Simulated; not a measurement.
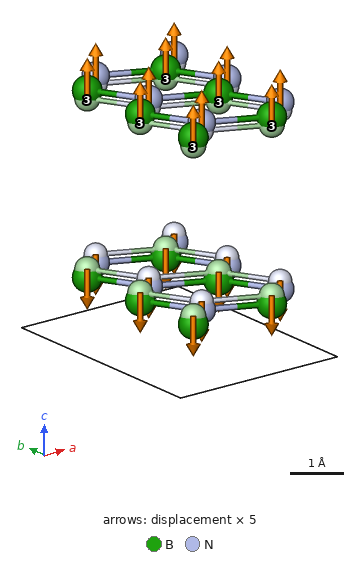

This is a constrained relaxation of a slab of composition BN. The starting structure is drawn faded, the final one solid; orange arrows show the displacements, magnified 5 times.

The picture is a ball-and-stick view of the 2 × 3 repeat of the cell, outlined in the plane, without the vacuum, seen slightly off an axis.

Case: bilayer, upper layer shifted by (0, 0).

All numbers below come from an electronic-structure code, DFT PBE+D3(BJ), scalar-relativistic, plane waves, PAW. Settings: plane-wave cutoff 420 eV; k-point mesh 10 × 10 × 1; occupations gaussian; smearing width 0.02 eV; no spin polarisation; atoms relaxed in a fixed cell; force threshold 0.01 eV/Å; at most 50 steps.

What did the optimiser do to the structure, and how much energy did it gain?

Answer. After 3 geometry steps the energy has fallen by 17.3 meV per cell of the calculation. The largest force component goes from 0.079 to 0.005 eV/Å. The largest moves relative to the structure's centre, 0.16 Å, are those of B and N atoms. By element the largest moves are N 0.16 Å, B 0.16 Å. The cell doesn't change.

Run time: the PBE+D3(BJ) relaxation behind this (4 atoms in its input) needed 56 s of wall time on one thread (processor not recorded). Command: `dft run input.yaml --threads 1 --pin off --max-ram 3072MiB --backend cpu --events-out ev --progress --plain --runs-dir out`. The program was a development build.
